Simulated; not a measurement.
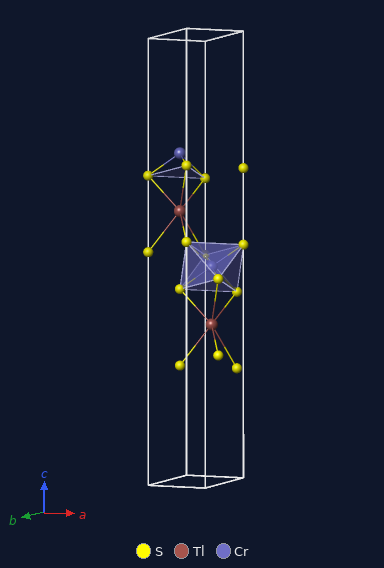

Crystal structure, polyhedral style, seen from a general direction. The frame is the simulation cell; atoms at its boundary are shown with their periodic copies. Some neighbours outside the box are added.

Summary of the structure:

This is TlCrS$_{2}$. It has 8 atoms to the cell (2 Tl, 2 Cr, 4 S). By contacts within bonding range, the coordination numbers are Tl 6, Cr 3 to 6 (mean 4.5) and S 3 to 6 (mean 5.2).

It goes back to a structure based on an entry of the Crystallography Open Database, from which, or from its relaxed cell, a slab was cut. Earlier steps of the study may have refined or changed the cell and positions. An electronic-structure calculation with the program was run on it.

At this level of theory the cell isn't at rest (forces up to 1.4 eV/Å), so its distances can differ from those at equilibrium, the more so the softer the solid.

Run time: the PBE single point behind this (8 atoms in its input) took 3.9 min on one thread of Intel Xeon Platinum 8488C (Sapphire Rapids), with a peak memory of 1 GiB. The host was shared, so the time is rough. The program was a development build.
